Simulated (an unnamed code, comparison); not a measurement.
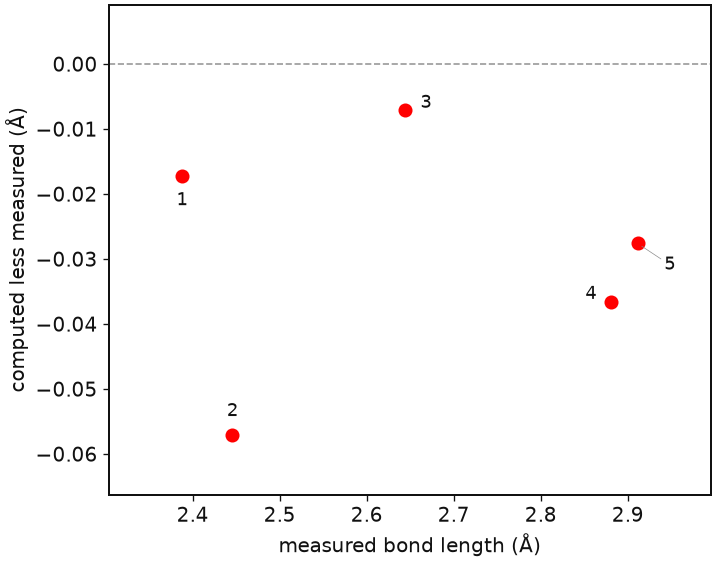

Comparison of calculated and measured values of the bond length for FeGe (cubic B20), space group P2_13 (No. 198). The deviations are plotted against the measured values. Points: 1 = Fe-Ge no.1; 2 = Fe-Ge no.2; 3 = Fe-Ge no.3; 4 = Fe-Fe no.4; 5 = Ge-Ge no.5.

The measurement: single-crystal X-ray diffraction; bulk crystal.

The mean deviation, computed less measured, is −0.029 Å and the mean absolute deviation 0.029 Å; every computed value is too low. The largest miss is that of Fe-Ge no.2: 2.389 computed against 2.446 Å measured. The values, computed (measured): Fe-Ge no.1 2.371 (2.388); Fe-Ge no.2 2.389 (2.446); Fe-Ge no.3 2.637 (2.644); Fe-Fe no.4 2.845 (2.881); Ge-Ge no.5 2.884 (2.911).

Calculation (unnamed code): density functional and related methods for the ideal system with static nuclei, beside a published experiment.

- measurement temperature: 295 K
- method: PBE without spin polarisation
- wave cutoff: 420 eV
- k mesh: 8x8x8

Notes kept with the whole set of runs made for this paper; some concern runs or levels that aren't shown here:
- Several PBE (300 eV and coarse mesh) runs start on purpose from the saved state of the run before and warn of a different spin seed; their moments stay within 0.005 μB of the ground state's.
- Several PBE runs start on purpose from the saved state of the run before and warn of a different spin seed; their moments stay within 0.005 μB of the ground state's.
- Several r2SCAN runs start on purpose from the saved state of the run before and warn of a different spin seed; their moments stay within 0.005 μB of the ground state's.
- The PBE (300 eV and coarse mesh) energy-volume fit is poor and is not used.
- The PBE run 'antiferromagnetic, propagation vector (1/2, 1/2, 1/2) of the conventional cell' ended as timeout.
- The PBE run 'ferrimagnetic, in the primitive chemical cell' ended as timeout.
- Under PBE (300 eV and coarse mesh) the start 'ferrimagnetic, in the primitive chemical cell' did not keep its moments' pattern and is left out of the ranking.

Time and hardware: 4 of the runs behind this (unnamed code; inputs of 8 atoms) needed 78 s to 2.9 min of wall time each, on 2 to 4 threads of Arm Neoverse V2. Among them: PBE cell relaxation, 94 s on 4 threads; r2SCAN relaxation, 2.9 min on 4 threads. Launch command of the longest: `dft run input.yaml --threads 4 --pin off --max-ram 10240MiB --backend cpu --events-out ev --progress --plain --runs-dir out`. Each time covers all that its run computed. The hosts were shared, and the unnamed code was a development build.
